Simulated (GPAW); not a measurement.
# BaTiO3 (Pm-3m) in GPAW: notebook

The runs below take BaTiO3 through single point, with LDA, PBE, r2SCAN.

Everything below comes from runs of GPAW 26.7.0. Logs are shortened: lines on timing, memory, paths and dates and some standing lists are left out, and cuts for length are marked. The log counts tension as positive stress, the text compression.

### Step 1. Starting point

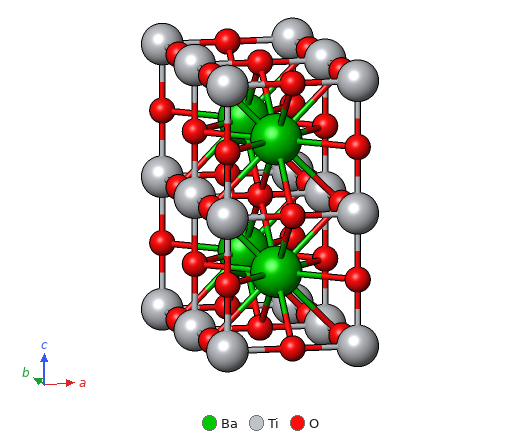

The structure, seen slightly off an axis (barium green, titanium light grey, oxygen red).

### Step 2. Single point, LDA

The input, run.py:

```python
from ase import Atoms
from ase.dft.bandgap import bandgap
from ase.io import write
from ase.units import GPa
from gpaw import GPAW, PW

atoms = Atoms(['Ba', 'Ti', 'O', 'O', 'O'],
              cell=[[4.006, 0.0, 0.0],
                    [0.0, 4.006, 0.0],
                    [0.0, 0.0, 4.006]],
              scaled_positions=[[0.5, 0.5, 0.5],
                                [0.0, 0.0, 0.0],
                                [0.0, 0.0, 0.5],
                                [0.0, 0.5, 0.0],
                                [0.5, 0.0, 0.0]],
              pbc=True)

calc = GPAW(mode=PW(600),
            xc='LDA',
            kpts={'size': (6, 6, 6), 'gamma': True},
            occupations={'name': 'fermi-dirac', 'width': 0.05},
            nbands=36,
            maxiter=120,
            txt='gpaw.txt')
atoms.calc = calc
energy = atoms.get_potential_energy()
forces = atoms.get_forces()
stress = atoms.get_stress()
calc.write('gs.gpw')
write('result.traj', atoms)
print(f'Energy: {energy:.6f} eV')
print('Forces (eV/A):')
print(forces.round(4))
print('Stress (GPa):', (stress / GPa).round(3))
print('Fermi level:', round(calc.get_fermi_level(), 4), 'eV')
print(f'Gap: {bandgap(calc)[0]:.4f} eV, direct: {bandgap(calc, direct=True)[0]:.4f} eV')
```

Potentials or basis: the program's PAW data sets (release 1.2.1) made for this functional, pw.

Launch:

```bash
$ OMP_NUM_THREADS=1 python run.py
```

gpaw.txt:

```text
__  _  _
 | _ |_)|_||  |
 |__||  | ||/\| - 26.7.0

Input parameters:
  mode=PW(ecut=600.0),
  kpts=MonkhorstPack(size=(6, 6, 6), gamma=True),
  maxiter=120,
  nbands=36,
  occupations=Occupations(name='fermi-dirac', width=0.05),
  xc=XC(name='LDA')

Diagonalizing LCAO Hamiltonian
Converting LCAO to pw mode
   .---------.
  /|         |
 * |         |
 | |   Ba    |
 O |         |
 | .---------.
 |/         /
 Ti---O----*

Atoms  # Å, Bohr magnetons
|   | symbol |        x |        y |        z |    initial magnetic moments |
|---|--------|----------|----------|----------|-----------------------------|
| 0 |     Ba | 2.003000 | 2.003000 | 2.003000 | ( 0.0000,  0.0000,  0.0000) |
| 1 |     Ti | 0.000000 | 0.000000 | 0.000000 | ( 0.0000,  0.0000,  0.0000) |
| 2 |      O | 0.000000 | 0.000000 | 2.003000 | ( 0.0000,  0.0000,  0.0000) |
| 3 |      O | 0.000000 | 2.003000 | 0.000000 | ( 0.0000,  0.0000,  0.0000) |
| 4 |      O | 2.003000 | 0.000000 | 0.000000 | ( 0.0000,  0.0000,  0.0000) |

Unit cell  # Å
| periodic |        x |        y |        z |  lengths |    angles |
|----------|----------|----------|----------|----------|-----------|
|      yes | 4.006000 | 0.000000 | 0.000000 | 4.006000 | 90.000000 |
|      yes | 0.000000 | 4.006000 | 0.000000 | 4.006000 | 90.000000 |
|      yes | 0.000000 | 0.000000 | 4.006000 | 4.006000 | 90.000000 |

Number of symmetries: 48
Symmetry operations  # r_c * U_cc + t_c -> r_c
|    | kind |            matrix            |
|----|------|------------------------------|
|  0 |  E   |  1, 0, 0,  0, 1, 0,  0, 0, 1 |
|  1 |  σ   |  1, 0, 0,  0, 1, 0,  0, 0,-1 |
|  2 |  σ   |  1, 0, 0,  0, 0, 1,  0, 1, 0 |
|  3 |  C4  |  1, 0, 0,  0, 0, 1,  0,-1, 0 |
|  4 |  C4  |  1, 0, 0,  0, 0,-1,  0, 1, 0 |
|  5 |  σ   |  1, 0, 0,  0, 0,-1,  0,-1, 0 |
|  6 |  σ   |  1, 0, 0,  0,-1, 0,  0, 0, 1 |
|  7 |  C2  |  1, 0, 0,  0,-1, 0,  0, 0,-1 |
|  8 |  σ   |  0, 1, 0,  1, 0, 0,  0, 0, 1 |
|  9 |  C2  |  0, 1, 0,  1, 0, 0,  0, 0,-1 |
| 10 |  C3  |  0, 1, 0,  0, 0, 1,  1, 0, 0 |
| 11 |  S6  |  0, 1, 0,  0, 0, 1, -1, 0, 0 |
| 12 |  S6  |  0, 1, 0,  0, 0,-1,  1, 0, 0 |
| 13 |  C3  |  0, 1, 0,  0, 0,-1, -1, 0, 0 |
| 14 |  C4  |  0, 1, 0, -1, 0, 0,  0, 0, 1 |
| 15 |  S4  |  0, 1, 0, -1, 0, 0,  0, 0,-1 |
| 16 |  C3  |  0, 0, 1,  1, 0, 0,  0, 1, 0 |
| 17 |  S6  |  0, 0, 1,  1, 0, 0,  0,-1, 0 |
| 18 |  σ   |  0, 0, 1,  0, 1, 0,  1, 0, 0 |
| 19 |  C4  |  0, 0, 1,  0, 1, 0, -1, 0, 0 |
| 20 |  C2  |  0, 0, 1,  0,-1, 0,  1, 0, 0 |
| 21 |  S4  |  0, 0, 1,  0,-1, 0, -1, 0, 0 |
| 22 |  S6  |  0, 0, 1, -1, 0, 0,  0, 1, 0 |
| 23 |  C3  |  0, 0, 1, -1, 0, 0,  0,-1, 0 |
| 24 |  S6  |  0, 0,-1,  1, 0, 0,  0, 1, 0 |
| 25 |  C3  |  0, 0,-1,  1, 0, 0,  0,-1, 0 |
| 26 |  C4  |  0, 0,-1,  0, 1, 0,  1, 0, 0 |
| 27 |  σ   |  0, 0,-1,  0, 1, 0, -1, 0, 0 |
| 28 |  S4  |  0, 0,-1,  0,-1, 0,  1, 0, 0 |
| 29 |  C2  |  0, 0,-1,  0,-1, 0, -1, 0, 0 |
| 30 |  C3  |  0, 0,-1, -1, 0, 0,  0, 1, 0 |
| 31 |  S6  |  0, 0,-1, -1, 0, 0,  0,-1, 0 |
| 32 |  C4  |  0,-1, 0,  1, 0, 0,  0, 0, 1 |
| 33 |  S4  |  0,-1, 0,  1, 0, 0,  0, 0,-1 |
| 34 |  S6  |  0,-1, 0,  0, 0, 1,  1, 0, 0 |
| 35 |  C3  |  0,-1, 0,  0, 0, 1, -1, 0, 0 |
| 36 |  C3  |  0,-1, 0,  0, 0,-1,  1, 0, 0 |
| 37 |  S6  |  0,-1, 0,  0, 0,-1, -1, 0, 0 |
| 38 |  σ   |  0,-1, 0, -1, 0, 0,  0, 0, 1 |
| 39 |  C2  |  0,-1, 0, -1, 0, 0,  0, 0,-1 |
| 40 |  σ   | -1, 0, 0,  0, 1, 0,  0, 0, 1 |
| 41 |  C2  | -1, 0, 0,  0, 1, 0,  0, 0,-1 |
| 42 |  C2  | -1, 0, 0,  0, 0, 1,  0, 1, 0 |
| 43 |  S4  | -1, 0, 0,  0, 0, 1,  0,-1, 0 |
| 44 |  S4  | -1, 0, 0,  0, 0,-1,  0, 1, 0 |
| 45 |  C2  | -1, 0, 0,  0, 0,-1,  0,-1, 0 |
| 46 |  C2  | -1, 0, 0,  0,-1, 0,  0, 0, 1 |
| 47 |  i   | -1, 0, 0,  0,-1, 0,  0, 0,-1 |

BZ-sampling:
  Number of BZ points: 216
  Number of IBZ points: 20

  Monkhorst-Pack size: [6, 6, 6]
  Monkhorst-Pack shift: [0.08333333333333333, 0.08333333333333333, 0.08333333333333333]

K-points  # in reciprocal-cell coordinates
|     |                                coordinates |     weight |
|-----|--------------------------------------------|------------|
|   0 | (  0.00000000,   0.00000000,   0.00000000) | 0.00462963 |
|   1 | (  0.16666667,   0.00000000,   0.00000000) | 0.02777778 |
|   2 | (  0.16666667,   0.16666667,   0.00000000) | 0.05555556 |
|   3 | (  0.16666667,   0.16666667,   0.16666667) | 0.03703704 |
|   4 | (  0.33333333,   0.00000000,   0.00000000) | 0.02777778 |
|   5 | (  0.33333333,   0.16666667,   0.00000000) | 0.11111111 |
|   6 | (  0.33333333,   0.16666667,   0.16666667) | 0.11111111 |
|   7 | (  0.33333333,   0.33333333,   0.00000000) | 0.05555556 |
|   8 | (  0.33333333,   0.33333333,   0.16666667) | 0.11111111 |
|   9 | (  0.33333333,   0.33333333,   0.33333333) | 0.03703704 |
| ... |                                            |            |
|  19 | (  0.50000000,   0.50000000,   0.50000000) | 0.00462963 |

Plane wave coefficients: 2176
Cutoff: 600.0 eV

Spin-components: 1 (collinear spins)
Bands:           36
Projectors:      27
Spin-degeneracy: 2
Datatype:        complex128

Parallelization:
  kpt:    1
  domain: 1
  band:   1

Density:
  Valence electrons: 40.0
  Components: 1
  Grid points: [24 24 24]
  Charge: 0.0  # |e|

Potential:
  Grid points: [24 24 24]

species:
  Ba:
    name:    Barium
    Z:       56.0
    valence: 10
    core:    46
    charge:  0.0  # [|e|]
    compensation charges:
      type: gauss
      rc: 0.37  # [Å]
      lmax: 2
    cutoffs:
      filter: 2.06  # [Å]
      core: 2.33  # [Å]
    projectors
    | kind |    occ | energy [eV] | rcut [Å] |
    |------|--------|-------------|----------|
    |   5s |  2.000 |     -33.774 |    1.164 |
    |   6s |  2.000 |      -3.346 |    1.164 |
    |   5p |  6.000 |     -18.813 |    1.164 |
    |    p |        |       0.000 |    1.164 |
    |    d |        |       0.000 |    1.164 |
    |    d |        |      27.211 |    1.164 |

    Using partial waves for Ba as LCAO basis

  Ti:
    name:    Titanium
    Z:       22.0
    valence: 12
    core:    10
    charge:  0.0  # [|e|]
    compensation charges:
      type: gauss
      rc: 0.38  # [Å]
      lmax: 2
    cutoffs:
      filter: 2.23  # [Å]
      core: 1.02  # [Å]
    projectors
    | kind |    occ | energy [eV] | rcut [Å] |
    |------|--------|-------------|----------|
    |   3s |  2.000 |     -62.257 |    1.270 |
    |   4s |  2.000 |      -4.593 |    1.270 |
    |   3p |  6.000 |     -38.791 |    1.058 |
    |   4p |  0.000 |      -1.536 |    1.058 |
    |   3d |  2.000 |      -4.463 |    1.058 |
    |    d |        |      22.748 |    1.058 |

    Using partial waves for Ti as LCAO basis

  O:
    name:    Oxygen
    Z:       8.0
    valence: 6
    core:    2
    charge:  0.0  # [|e|]
    compensation charges:
      type: gauss
      rc: 0.21  # [Å]
      lmax: 2
    cutoffs:
      filter: 1.17  # [Å]
      core: 0.83  # [Å]
    projectors
    | kind |    occ | energy [eV] | rcut [Å] |
    |------|--------|-------------|----------|
    |   2s |  2.000 |     -23.752 |    0.688 |
    |   2p |  4.000 |      -9.195 |    0.598 |
    |    s |        |       3.459 |    0.688 |
    |    p |        |      18.016 |    0.598 |
    |    d |        |       0.000 |    0.619 |

    Using partial waves for O as LCAO basis

Reference energy: -250365.446817  # eV

eigensolver:
  PPCG
  Converge bands: occupied
  niter=2

density mixing:
  MSR1-Mixer
  Pratt-step length: 0.05
  Maximum mixing coefficient: 0.75
  Old densities: 10
  SVD Regularization: 0.005
  Good broyden scale: 1.0
  Trust region scale: 1.0
  Backstep threshold: 4.0
  History deletion threshold: 6.0
  Fourier metric: weight=20.0, sigma=0.015

occupation numbers:
  Fermi-Dirac:
    width: 0.0500  # eV

poisson solver:
  ecut: 4800.0  # eV

xc functional:
  name: None

convergence criteria:
- Maximum [total energy] change in last 3 cyles: 0.0005 eV / valence electron
- Maximum integral of absolute [dens]ity change: 0.0001 electrons / valence electron
- Maximum integral of absolute [eigenst]ate change: 4e-08 eV^2 / valence electron
maximum number of iterations: 120

SCF iterations
|iter     | |      energy | eigst |  dens |
|---------|-|-------------|-------|-------|
|iter:   1| |  -48.677286 | +0.12 |       |
|iter:   2| |  -47.025956 | -1.55 | -0.88 |
|iter:   3| |  -43.741591 | -0.99 | -0.95 |
|iter:   4| |  -43.537914 | -2.22 | -1.47 |
|iter:   5| |  -43.485951 | -2.93 | -1.65 |
|iter:   6| |  -43.481099 | -3.78 | -2.00 |
|iter:   7| |  -43.481092c| -5.09 | -2.87 |
|iter:   8| |  -43.481092c| -5.97 | -3.40 |
|iter:   9| |  -43.481092c| -7.68c| -4.08c|

Converged in 9 steps
Energy contributions relative to reference atoms: (reference = -250365.446817)

Energy contributions:
  Kinetic:          34.220131
  Coulomb:         -37.672102
  Zero:              0.549534
  External:          0.000000
  Xc:              -40.578655
  Entropy:          -0.000000
  Spinorbit:         0.000000
  ----------------------------
  Free energy:     -43.481092
  Extrapolated:    -43.481092

dipole moment: (-35.426614, -35.426614, -35.426614)  # |e|*Ang

Fermi level: 8.117
Eigenvalues  # (at kpt = [0.000, 0.000, 0.000])
| band index |      eig [eV] | occ [0-2] |
|------------|---------------|-----------|
|          0 |       -48.687 |     2.000 |
|        ... |               |           |
|         12 |         4.961 |     2.000 |
|         13 |         4.961 |     2.000 |
|         14 |         6.151 |     2.000 |
|         15 |         6.151 |     2.000 |
|         16 |         6.151 |     2.000 |
|         17 |         7.126 |     2.000 |
[... 8 lines left out ...]
|         26 |        12.199 |     0.000 |
|         27 |        14.448 |     0.000 |
|        ... |               |           |
|         35 |        26.915 |     0.000 |

Gap: 1.694 eV
Transition (v -> c):
  (s=0, k=19, n=19, [0.50, 0.50, 0.50]) -> (s=0, k=0, n=20, [0.00, 0.00, 0.00])
Direct/indirect transitions are different
Direct gap: 1.828 eV
Transition at: (s=0, k=0, n=19, [0.00, 0.00, 0.00])

Forces  # eV/Ang
|        x |        y |        z |
|----------|----------|----------|
| -0.00000 |  0.00000 |  0.00000 |  # Ba   0
|  0.00000 |  0.00000 |  0.00000 |  # Ti   1
| -0.00000 | -0.00000 |  0.00000 |  # O    2
| -0.00000 |  0.00000 | -0.00000 |  # O    3
| -0.00000 | -0.00000 | -0.00000 |  # O    4

Stress tensor  # eV/Ang^3
|        x |        y |        z |
|----------|----------|----------|
| 0.077740 | 0.000000 | 0.000000 |
| 0.000000 | 0.077740 | 0.000000 |
| 0.000000 | 0.000000 | 0.077740 |

# Writing to gs.gpw (mode='')
```

It took 11 s on 1 thread of AMD EPYC 9R45 (Zen 5), shared host; peak memory 0.19 GiB.

What came out:

- Free energy: -43.4811 eV
- Pressure: -12.5 GPa
- Band gap on the k mesh: 1.69 eV, indirect (least direct gap 1.83 eV)

Caveat: the cutoff is short for stress and forces, so pressures can be off by a GPa or more; spin-orbit coupling is left out, which moves the levels of the heavy elements.

### Step 3. Single point, PBE

Changes to run.py since step 2:

```diff
@@ -18,3 +18,3 @@
 calc = GPAW(mode=PW(600),
-            xc='LDA',
+            xc='PBE',
             kpts={'size': (6, 6, 6), 'gamma': True},
```

Potentials or basis: GPAW PAW data sets (gpaw-data 1.2.1), pw.

Launch:

```bash
$ OMP_NUM_THREADS=1 python run.py
```

It took 13 s on 1 thread of AMD EPYC 9R45 (Zen 5), shared host; peak memory 0.19 GiB.

Results (log left out):

- Free energy: -39.2281 eV
- Pressure: -1.4 GPa
- Band gap on the k mesh: 1.78 eV, indirect (least direct gap 1.92 eV)

Levels at points of the mesh, in eV from the valence-band top:
```tsv
k point	band 18	band 19	band 20	band 21	band 22	band 23
(0.00, 0.00, 0.00)	-0.14	-0.14	-0.14	1.78	1.78	1.78
(0.50, 0.00, 0.00)	-1.81	-0.70	-0.70	1.93	3.51	3.51
(0.50, 0.50, 0.00)	-0.86	-0.86	-0.08	3.52	3.52	3.94
(0.50, 0.50, 0.50)	0.00	0.00	0.00	4.18	4.18	4.18
```

Caveat: the cutoff is short for stress and forces, so pressures can be off by a GPa or more; spin-orbit coupling is left out, which moves the levels of the heavy elements.

### Step 4. Single point, r2SCAN

The input, run.py:

```python
from ase.dft.bandgap import bandgap
from ase.io import read, write
from ase.units import GPa
from gpaw import GPAW, PW

atoms = read('BaTiO3.cif')

calc = GPAW(mode=PW(550),
            xc='MGGA_X_R2SCAN+MGGA_C_R2SCAN',
            kpts={'size': (6, 6, 6), 'gamma': True},
            occupations={'name': 'fermi-dirac', 'width': 0.05},
            nbands=36,
            maxiter=120,
            txt='gpaw.txt')
atoms.calc = calc
energy = atoms.get_potential_energy()
forces = atoms.get_forces()
stress = atoms.get_stress()
calc.write('gs.gpw')
write('result.traj', atoms)
print(f'Energy: {energy:.6f} eV')
print('Forces (eV/A):')
print(forces.round(4))
print('Stress (GPa):', (stress / GPa).round(3))
print('Fermi level:', round(calc.get_fermi_level(), 4), 'eV')
print(f'Gap: {bandgap(calc)[0]:.4f} eV, direct: {bandgap(calc, direct=True)[0]:.4f} eV')
```

The input, BaTiO3.cif:

```cif
data_BaTiO3
_cell_length_a 4.00600000
_cell_length_b 4.00600000
_cell_length_c 4.00600000
_cell_angle_alpha 90.00000000
_cell_angle_beta 90.00000000
_cell_angle_gamma 90.00000000
_space_group_name_H-M_alt 'P1'
_space_group_name_Hall 'P 1'
_space_group_IT_number 1
loop_
_space_group_symop_operation_xyz
'x,y,z'
loop_
_atom_site_label
_atom_site_type_symbol
_atom_site_symmetry_multiplicity
_atom_site_Wyckoff_symbol
_atom_site_fract_x
_atom_site_fract_y
_atom_site_fract_z
_atom_site_occupancy
Ba1 Ba 1 a 0.5000000000 0.5000000000 0.5000000000 1
Ti1 Ti 1 a 0.0000000000 0.0000000000 0.0000000000 1
O1 O 1 a 0.0000000000 0.0000000000 0.5000000000 1
O2 O 1 a 0.0000000000 0.5000000000 0.0000000000 1
O3 O 1 a 0.5000000000 0.0000000000 0.0000000000 1
```

Launch:

```bash
$ OMP_NUM_THREADS=1 python run.py
```

Run time: 45 s. Hardware: 1 thread of Intel Xeon 6975P-C (Granite Rapids), shared host; peak memory 0.38 GiB.

These settings aren't checked as converged: the numbers below hold their error.

Results:

| Item | Value |
| --- | --- |
| Free energy | -63.3926 eV |
| Pressure | -8.3 GPa |
| Band gap on the k mesh | 2.14 eV, indirect (least direct gap 2.27 eV) |

Caveat: the cutoff is short for stress and forces, so pressures can be off by a GPa or more; the PAW data sets were made with another functional, which shifts forces and pressure a little; spin-orbit coupling is left out, which moves the levels of the heavy elements.
